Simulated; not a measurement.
Input structure:

```
Hf S
1.0
     3.35843    0.00000    0.00000
    -1.67921    4.47999    0.00000
     0.00000    0.00000   24.21751
Hf S
5 5
Direct
  0.71074 0.42148 0.30969
  0.42148 0.84296 0.40104
  0.13222 0.26445 0.49239
  0.84296 0.68593 0.58373
  0.55371 0.10741 0.67508
  0.99586 0.99173 0.32492
  0.70661 0.41321 0.41627
  0.41735 0.83469 0.50761
  0.12809 0.25618 0.59896
  0.83883 0.67766 0.69031
```

Characterise the structure given above.

The formula is HfS. It has 10 atoms to the cell (5 Hf, 5 S). Taking every contact within bonding distance, one finds Hf 4 to 6 (mean 5.4) and S 4 to 6 (mean 5.4). Some metal-metal contacts may not be counted. The contacts within bonding distance build HfS layers parallel to (001).

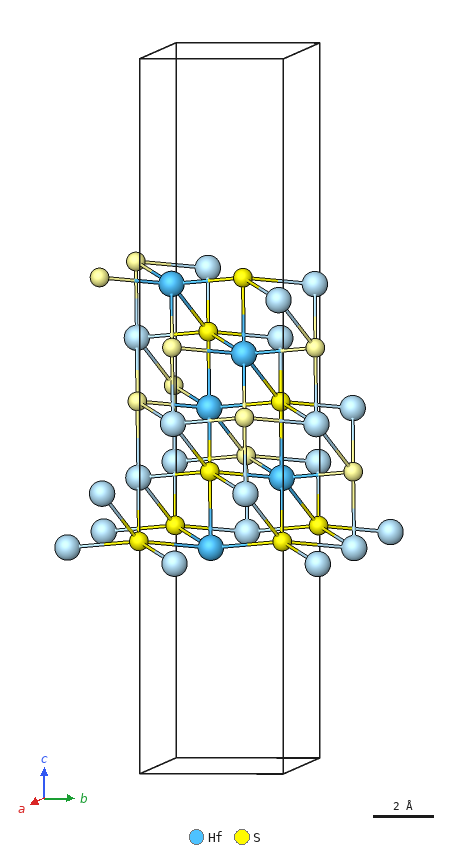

View slightly off an axis, drawn as a ball-and-stick model. The simulation cell is drawn as a box. Periodic images bonded to atoms of the box are shown as well, in fainter colours. Colours: hafnium blue, sulfur yellow.

The cell started as a structure based on an entry of the Materials Project, from which, or from its relaxed cell, a slab was cut. Earlier steps of the study, as a rule a relaxation of our own, may have changed the cell and positions, so they can lie some per cent off the listed ones. The program was used for an electronic-structure calculation on it.

At this level of theory the run's own cell isn't at rest (forces up to 1.2 eV/Å), so its distances can differ from those at equilibrium, the more so the softer the solid.

The PBEsol single point behind this (10 atoms in its input) took 4.9 min of wall time on one thread of Intel Xeon at 2.7 GHz, with a peak memory of 1.2 GiB. Launch command: `dft run input.yaml --threads 1 --pin off --max-ram 2560MiB --backend cpu --events-out ev --progress --plain --runs-dir out`. The host was shared, so the time is rough. The program was a development build.
